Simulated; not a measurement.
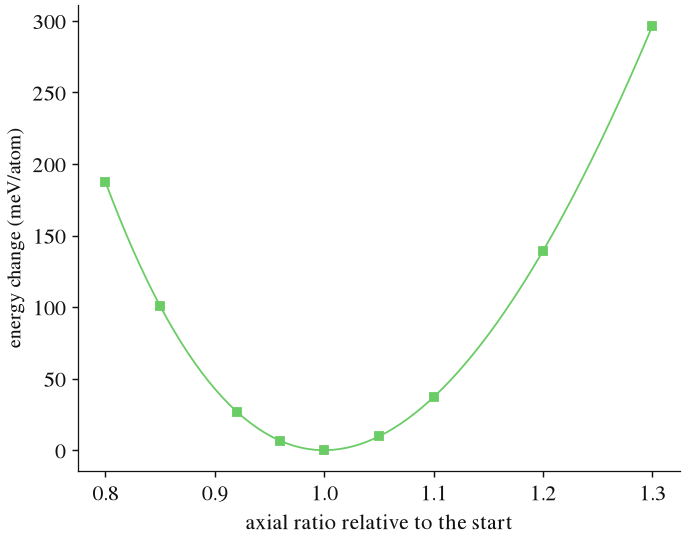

The figure shows the energy change against relative axial ratio for SnO₂, space group P6_3/mmc (No. 194).

Structure:
```
CELL_PARAMETERS angstrom
3.21157 0.00000 0.00000
-1.60579 2.78130 0.00000
0.00000 0.00000 10.34276
ATOMIC_POSITIONS crystal
Sn 0.00000 0.00000 0.50000
Sn 0.00000 0.00000 0.00000
O 0.66667 0.33333 0.40187
O 0.66667 0.33333 0.09813
O 0.33333 0.66667 0.59813
O 0.33333 0.66667 0.90187
```

Calculation: deformation of a crystal at fixed volume, lengths along the axis scaled against those across it, fractional coordinates fixed, by plane-wave density functional theory with PAW datasets, free energies less that of the undisturbed cell, pressure positive in compression; scalar-relativistic. Level: PBE with D3(BJ), no spin polarisation.

- wave cutoff: 420 eV
- k mesh: 12×12×4
- occupations: Gaussian
- smearing width: 0.05 eV
- k shift: (0, 0, 0) (mesh steps)
- start: relaxed
- path: axial
- axis direction: (0, 0, 1) (Cartesian unit vector)

From this curve and the settings, what does the calculation give for the pressure and gap on the k mesh at the same points?

The pressure rises from −10.5 GPa at relative axial ratio 0.80 to 14.6 GPa at 1.30, and changes sign near 1.00. The gap on the k mesh stays open and runs from 0.084 eV at relative axial ratio 0.80 to 3.233 eV at 1.30.

```csv
axial ratio relative to the start,pressure (GPa),gap on the k mesh (eV)
0.80,-10.5,0.084
0.85,-8.1,0.669
0.92,-4.4,1.394
0.96,-2.2,1.757
1.00,0.0,2.084
1.05,2.7,2.440
1.10,5.3,2.740
1.20,10.2,3.181
1.30,14.6,3.233
```

Caveats: the atomic fractions, and in a volume scan the shape, are frozen while scaling, which makes layered, chain and framework solids too stiff.

Timing: 9 of the runs behind this (PBE+D3(BJ) single point; inputs of 6 atoms) took 7.8 to 13 s of wall time each (median 8.8 s), on one thread of Arm Neoverse V1. Launch command: `dft run input.yaml --threads 1 --pin off --max-ram 2560MiB --backend cpu --events-out ev --progress --plain --runs-dir out`. The hosts were shared, so the times are rough. The program was a development build.
